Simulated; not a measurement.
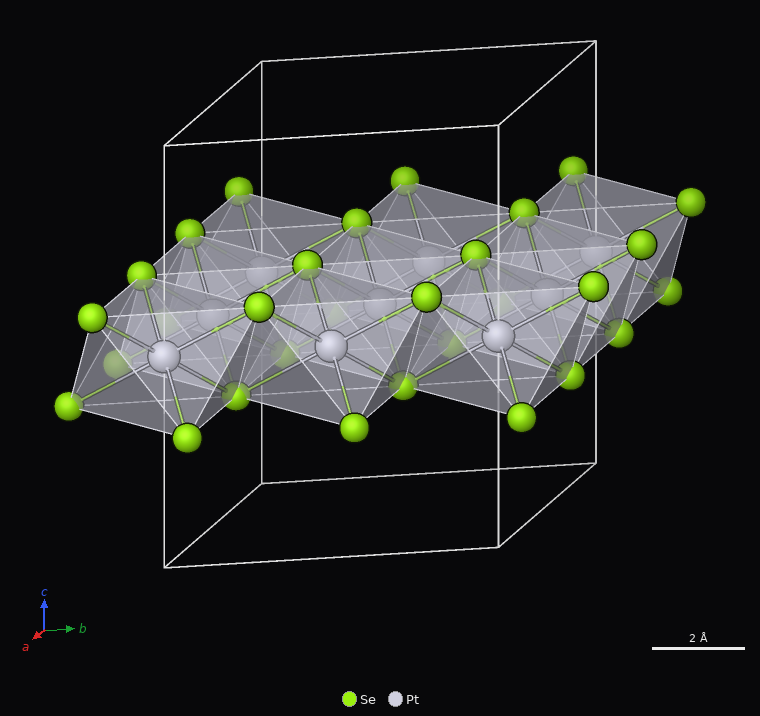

*The structure (polyhedral view of the cell of the calculation, with the vacuum cut short, seen slightly off an axis; polyhedra are completed across the faces of the cell). An atom can appear more than once, as a periodic image.*

PtSe$_{2}$: single-point calculation (part 1 of 2)

- system: PtSe$_{2}$ (slab, 12 atoms in the cell)
- method: DFT PBE+D3(BJ), scalar-relativistic, plane waves, PAW, no spin polarisation

The structure derives from an entry of the Crystallography Open Database. It belongs to a series of runs on one base structure; here: the slab at its places in the relaxed adsorbed structure. Figures and captions count atoms from 1; the log counts them from 0 in places.

**The input**
```yaml
crystal:
  lattice:
    - [7.5434048859, 0.0, 0.0]
    - [-3.7717024429, 6.5327802622, 0.0]
    - [0.0, 0.0, 24.0527116738]
  atoms:
    - { symbol: Se, position: [0.3333333333, 0.1666666667, 0.3326028312] }
    - { symbol: Se, position: [0.3333333333, 0.6666666667, 0.3326028312] }
    - { symbol: Se, position: [0.8333333333, 0.1666666667, 0.3326028312] }
    - { symbol: Se, position: [0.8333333333, 0.6666666667, 0.3326028312] }
    - { symbol: Pt, position: [-0.0001708101, -0.0001499478, 0.3863564723] }
    - { symbol: Pt, position: [-0.0003381411, 0.4998179462, 0.38647102] }
    - { symbol: Pt, position: [0.4989271797, -0.0002498837, 0.3855560629] }
    - { symbol: Pt, position: [0.4997588543, 0.4997069331, 0.3862367665] }
    - { symbol: Se, position: [0.1667995904, 0.3329978019, 0.4397497222] }
    - { symbol: Se, position: [0.1683143052, 0.8340857234, 0.4396579365] }
    - { symbol: Se, position: [0.664892047, 0.3310336663, 0.4394751909] }
    - { symbol: Se, position: [0.6650466039, 0.8344320254, 0.4392417138] }
basis:
  ecutwfc: 420
kpoints:
  mp_grid: { grid: [3, 3, 1] }
hamiltonian:
  xc: pbe
  dispersion: d3bj
scf:
  occupations: { method: gaussian, width: 0.1 }
output:
  forces: true
  eigenvalues: true
  write_density: true
  volumetric_format: npy
efield:
  axis: 3
  dipole_correction: true
  ramp_width: 0.04
```

Run on 4 threads of Intel Xeon (Granite Rapids), 32 GiB of memory available, shared host.

Command:
```bash
dft run input.yaml --threads 4 --pin off --max-ram 10240MiB --backend cpu --events-out ev --progress --plain --runs-dir out
```

**Log**
```
Engine: dft, x86_64-unknown-linux-gnu
Pseudopotentials: kind: paw
Pseudopotential: Se, paw, valence charge 16, recommended cutoff 420 eV (normal), Se.paw
Pseudopotential: Pt, paw, valence charge 18, recommended cutoff 420 eV (normal), Pt.paw
Functional definition: PBE
  parameter kappa = 0.804
  parameter beta = 0.06672455060314922
  exchange = pbe_x(kappa = kappa, mu = beta*pi^2/3)
  correlation = pbe_c(beta = beta)
Crystal: 12 atoms, lattice volume = 1185.303 Å³
Basis set: ecut = 420 eV, 23217 PW (Γ), exchange–correlation on 108×108×324 points (8 copies of the dense FFT grid, shifted against one another)
Bands: 120, of which v1, the nominal top of the filled ones, is band 100 counted from 1 (99 counted from 0)
Symmetry: 1 space group operations
Space group: P1 (ITA 1), of the structure as read, at distance tolerance 1.1e-4 Å
k-points: 5 of 9 (time reversal used)
Non-local potential: Se, projectors of the file, l = 0: 2, l = 1: 2, l = 2: 3, l = 3: 1
Non-local potential: Pt, projectors of the file, l = 0: 3, l = 1: 2, l = 2: 2, l = 3: 1
PAW form: soft (Blöchl's): semilocal exchange-correlation on the pseudo side does not see the compensation charge
PAW one-centre angular grid: Se, 590 points (default); XC on 64 Gauss nodes
PAW one-centre angular grid: Pt, 590 points (default); XC on 64 Gauss nodes
Initial density: superposition of atomic densities (neutral atoms: chi_scale 0, normalization atom), corrected by the library's trained network
Initial wavefunctions: pseudopotential atomic-orbital guess
Functional: x = pbe(κ = 0.804, μ = 0.2195149727645171), c = pbe(β = 0.06672455060314922)
SCF iter   1: F=—  HF=-93852.904959 eV  |F-HF|=—  |Δ(HF+E_count)|=         —  Δρ=1.47e-3  dr2=2.56e-2  ethr=1.77e-3  p=-0.000 e·Å  D=-3.95e-5 V/Å  ΔV_dip=0.00 eV  dr2_dipole=5.19e-7  V_vac-E_F(+/−)=4.89/4.88 eV  ⟨swp⟩=8.0  Hψ=2314  notcnv=0  defer=3
efield: sawtooth ramp at fractional position 0.8662 (placed from the atoms, in the widest stretch of the axis that holds none; the zero of the levels goes with the place), width 0.0400; the density the first Hamiltonian is built on has a dipole p = -0.000 e·Å; the dipole correction subtracts the counter field D = -3.95e-5 V/Å, which shifts the + side's vacuum level by +0.00 eV against the − side's; the planar-averaged density in the ramp window peaks in size at 1.9e-6 e/Å³
preconditioner: auto → Resta (q_TF=auto, 2.028 Å⁻¹)  ε∞=2.2  [insulator: Δε(μ)=1.660 eV  Ē_g=9.134 eV  σ=0.100 eV  W_gap=1.00  n_scr=176 (ndim 8)  ℏωp=10.1 eV  f_vac=0.751  D(μ)=0.00/eV (n_scr^D=0)  ε∞_Penn≈2.2  vacuum switching on, ρ_ref=6.1e-3 e/Å³]
SCF iter   2: F=—  HF=-93852.901236 eV  |F-HF|=—  |Δ(HF+E_count)|=   3.72e-3  Δρ=8.36e-4  dr2=1.28e-2  ethr=1.28e-5  p=-0.001 e·Å  D=-1.18e-4 V/Å  ΔV_dip=0.00 eV  dr2_dipole=1.52e-6  V_vac-E_F(+/−)=4.92/4.92 eV  ⟨swp⟩=3.0  Hψ=1246  notcnv=0  defer=15
SCF iter   3: F=—  HF=-93852.899986 eV  |F-HF|=—  |Δ(HF+E_count)|=   1.25e-3  Δρ=4.40e-4  dr2=2.03e-3  ethr=6.38e-6  p=-0.000 e·Å  D=-4.76e-6 V/Å  ΔV_dip=0.00 eV  dr2_dipole=1.56e-6  V_vac-E_F(+/−)=4.90/4.90 eV  ⟨swp⟩=2.0  Hψ=720  notcnv=0  defer=15
SCF iter   4: F=—  HF=-93852.900277 eV  |F-HF|=—  |Δ(HF+E_count)|=   2.91e-4  Δρ=1.52e-4  dr2=3.28e-4  ethr=1.01e-6  p=-0.001 e·Å  D=-2.04e-4 V/Å  ΔV_dip=0.00 eV  dr2_dipole=1.41e-5  V_vac-E_F(+/−)=4.91/4.90 eV  ⟨swp⟩=2.0  Hψ=729  notcnv=0  defer=15
SCF iter   5: F=—  HF=-93852.900361 eV  |F-HF|=—  |Δ(HF+E_count)|=   8.34e-5  Δρ=5.51e-5  dr2=1.25e-4  ethr=1.64e-7  p=0.001 e·Å  D=1.33e-4 V/Å  ΔV_dip=-0.00 eV  dr2_dipole=1.83e-5  V_vac-E_F(+/−)=4.91/4.91 eV  ⟨swp⟩=2.0  Hψ=753  notcnv=0  defer=15
SCF iter   6: F=—  HF=-93852.900373 eV  |F-HF|=—  |Δ(HF+E_count)|=   1.28e-5  Δρ=2.54e-5  dr2=1.20e-5  ethr=6.24e-8  p=-0.000 e·Å  D=-5.79e-5 V/Å  ΔV_dip=0.00 eV  dr2_dipole=1.44e-7  V_vac-E_F(+/−)=4.91/4.91 eV  ⟨swp⟩=2.0  Hψ=617  notcnv=0  defer=15
SCF iter   7: F=—  HF=-93852.900480 eV  |F-HF|=—  |Δ(HF+E_count)|=   1.07e-4  Δρ=9.86e-6  dr2=1.76e-6  ethr=6.01e-9  p=-0.000 e·Å  D=-3.27e-5 V/Å  ΔV_dip=0.00 eV  dr2_dipole=4.05e-8  V_vac-E_F(+/−)=4.91/4.91 eV  ⟨swp⟩=2.0  Hψ=727  notcnv=0  defer=15
SCF iter   8: F=—  HF=-93852.900480 eV  |F-HF|=—  |Δ(HF+E_count)|=   2.74e-7  Δρ=4.17e-6  dr2=2.35e-7  ethr=8.80e-10  p=-0.000 e·Å  D=-3.88e-5 V/Å  ΔV_dip=0.00 eV  dr2_dipole=1.15e-9  V_vac-E_F(+/−)=4.91/4.91 eV  ⟨swp⟩=2.0  Hψ=741  notcnv=0  defer=15
SCF iter   9: F=-93852.900481 eV  HF=-93852.900481 eV  |F-HF|=5.13e-8  |Δ(HF+E_count)|=   2.60e-7  Δρ=1.30e-6  dr2=3.84e-8  ethr=5.00e-11  p=-0.000 e·Å  D=-3.96e-5 V/Å  ΔV_dip=0.00 eV  dr2_dipole=4.23e-10  V_vac-E_F(+/−)=4.91/4.91 eV  ⟨swp⟩=13.6  Hψ=2522  notcnv=0
SCF 1 converged in 9 iterations: F = -93852.900481 eV  dr2 = 3.84e-8
  greatest PAW one-centre occupation: 1.000 electrons in one spin orbital (limit 2), on the Pt atom at site 6 (counted from 0), in its partial waves of l = 0
```

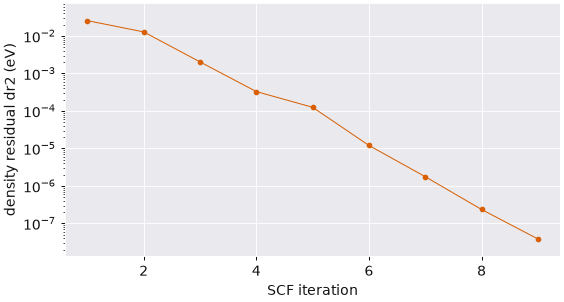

*Convergence of the self-consistent field: density residual dr2 against the SCF iteration.*

The residual falls at every step.

```
SCF converged after 9 iterations
Free energy (F): -93852.900481 eV
Harris-Foulkes:  -93852.900481 eV  (|F-HF|=5.13e-8)
Internal energy: -93852.900481 eV  (E = F + TS)
E sigma→0 (E₀):  -93852.900481 eV
Fermi energy:    -1.235195 eV
Dipole field:    D = -0.000051 V/Å  (p = -0.000334 e·Å, saw-weighted, corrected)
Work function:   Φ+ = 4.9111 eV   Φ− = 4.9098 eV
Levels:          The Fermi level and band energies are counted from a zero that moves with the ramp; work functions are not
--- Per-component energies (eV) ---
  E_band       = -6655.856697
  E_kinetic    = 3488.965250
  E_local      = -232874.966067  (includes V_loc(G=0)·N_el)
  E_nonlocal   = -3963.442079
  E_hartree    = 114048.985236
  E_xc         = -1877.333054
  E_vxc        = -1992.040393  (∫ρ·V_xc dr)
  E_paw        = -53111.014097  (= ΣΔE_a)
  E_vpaw       = 587.623225  (= ΣTr[D̂ρ^β])
  E_aug_tail   = -0.004015  (compensation charges beyond the density's cutoff)
  E_efield     = 0.000000  (sawtooth field / dipole correction)
  E_vefield    = -0.000019  (∫n·V_field dr)
  E_ewald      = 80439.388403
  E_disp       = -3.480058  (pairwise vdW)
  E_smearing   = -0.000000  (= −TS)
  E_closure    = -0.000000  (closes the sum)
  Σ components = -93852.900481   (vs F -93852.900481, Δ=0.00e0)
--- Forces (eV/Å), atoms counted from 1 ---
  atom   1  Se    -0.08487315     0.01691331    -0.03732830
  atom   2  Se    -0.03593950    -0.08260928    -0.02126886
  atom   3  Se     0.02954167     0.02942649    -0.00675499
  atom   4  Se     0.00796733    -0.00820142     0.05681865
  atom   5  Pt    -0.01213039     0.01139993    -0.06714070
  atom   6  Pt     0.02756480    -0.01234928    -0.07914395
  atom   7  Pt     0.08899450     0.01868487     0.05649540
  atom   8  Pt    -0.01860202     0.02823555    -0.04682229
  atom   9  Se    -0.02001587     0.01025878     0.02055058
  atom  10  Se    -0.08772371    -0.04254637     0.01372776
  atom  11  Se     0.01501044     0.08823657     0.03868411
  atom  12  Se     0.09020356    -0.05744962     0.07216415
  max |Σ_I F_I| component: 1.84e-5 eV/Å
--- Band table (eV; the first three rows and the last of 5) ---
  k-point 0: bands = ["-100.4772", "-100.4493", "-100.4467", "-100.4436", "-54.7223", "-54.7192", "-54.6936", "-54.6908", "-54.6893", "-54.6863", "-54.6836", "-54.6809", "-54.6108", "-54.5807", "-54.5782", "-54.5753", "-49.4056", "-49.4054", "-49.4042", "-49.4041", "-49.4036", "-49.4036", "-49.4020", "-49.4019", "-49.4012", "-49.4011", "-49.4010", "-49.4009", "-49.3999", "-49.3999", "-49.3914", "-49.3913", "-49.3671", "-49.3662", "-49.3651", "-49.3650", "-49.3646", "-49.3643", "-49.3632", "-49.3629", "-49.3622", "-49.3621", "-49.3618", "-49.3615", "-49.3605", "-49.3601", "-49.3531", "-49.3530", "-49.3517", "-49.3500", "-49.3494", "-49.3486", "-49.3476", "-49.3467", "-49.3459", "-49.3387", "-15.9875", "-14.5597", "-14.5570", "-14.5559", "-14.4139", "-14.4080", "-14.3941", "-14.1601", "-8.0407", "-8.0403", "-8.0356", "-7.1289", "-7.1254", "-6.9826", "-6.6334", "-6.6310", "-6.6014", "-5.8798", "-5.8579", "-5.8554", "-5.7176", "-5.7145", "-5.7134", "-4.8448", "-4.8435", "-4.3714", "-4.3683", "-4.3541", "-4.3251", "-4.3056", "-4.3018", "-3.9955", "-3.9902", "-3.9830", "-3.9492", "-3.9460", "-3.9398", "-3.3587", "-3.3567", "-3.3487", "-3.2073", "-2.5752", "-2.1288", "-2.1238", "0.2794", "0.2813", "0.2886", "0.6375", "0.6531", "0.6578", "0.8672", "0.8746", "2.4433", "2.6551", "2.6650", "2.7064", "3.1926", "3.5256", "3.7094", "4.1642", "4.1675", "4.1704", "4.2958", "4.4949"]
```

The PBE+D3(BJ) single point behind this (12 atoms in its input) took 11 s of wall time on 4 threads of Intel Xeon 6975P-C (Granite Rapids). The machine was shared with other jobs. The program was a development build.
